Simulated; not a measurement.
Cell and atoms:

```cif
data_structure
_symmetry_space_group_name_H-M 'P 1'
_symmetry_Int_Tables_number 1
_cell_length_a 3.3284
_cell_length_b 3.3284
_cell_length_c 12.7166
_cell_angle_alpha 90.000
_cell_angle_beta 90.000
_cell_angle_gamma 120.000
_cell_volume 122.00
loop_
_atom_site_label
_atom_site_type_symbol
_atom_site_fract_x
_atom_site_fract_y
_atom_site_fract_z
_atom_site_occupancy
W1 W 0.66667 0.33333 0.25000 1
W2 W 0.33333 0.66667 0.75000 1
Se1 Se 0.33333 0.66667 0.38101 1
Se2 Se 0.66667 0.33333 0.88101 1
Se3 Se 0.33333 0.66667 0.11899 1
Se4 Se 0.66667 0.33333 0.61899 1
```

Question: What would you see if this were drawn?

Answer: It has the composition WSe$_{2}$. Symmetry: P6_3/mmc (No. 194), primitive hexagonal lattice. The prototype is 2H molybdenite (MoS₂) type. Cell content: 2 W, 4 Se, that is 2 formula units. The polyhedra are WSe6 trigonal prisms; they share edges. The coordination shell of W holds six Se in a trigonal prismatic arrangement at 2.54 Å. The coordination shell of Se holds three W in a trigonal pyramidal arrangement at 2.54 Å. Some metal-metal contacts may not be counted. The contacts within bonding distance build WSe2 layers parallel to (001).

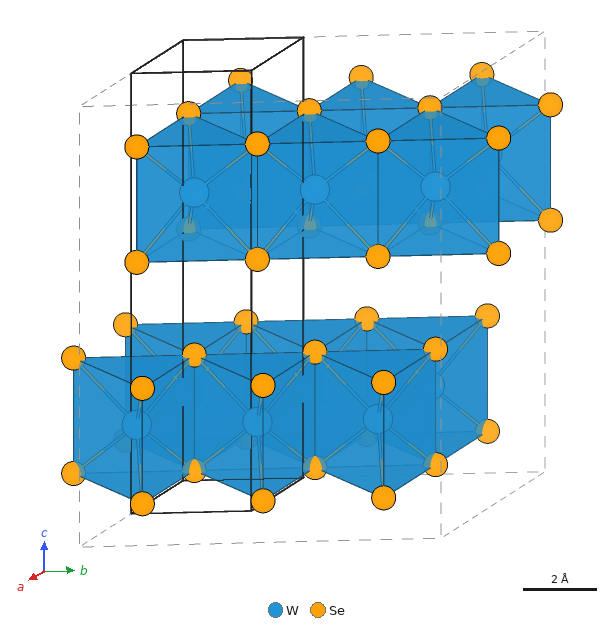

This polyhedral model is shown slightly off an axis. Solid lines give the conventional unit cell, repeated here 2×3×1 times. Some neighbours outside the box are added.

The initial geometry was a structure listed in the Materials Project. Later steps of the study changed the cell or its atoms. It went into a calculation with the program.

The run behind this (6 atoms in its input, 2 SCF iterations) took 44 s (wall time) on one thread of Intel Xeon Platinum 8488C (Sapphire Rapids), with a peak memory of 0.55 GiB. Command: `dft run input.yaml --threads 1 --pin off --max-ram 2560MiB --backend cpu --events-out ev --progress --plain --runs-dir out`. The host was shared, so the time is rough. The program was a development build.
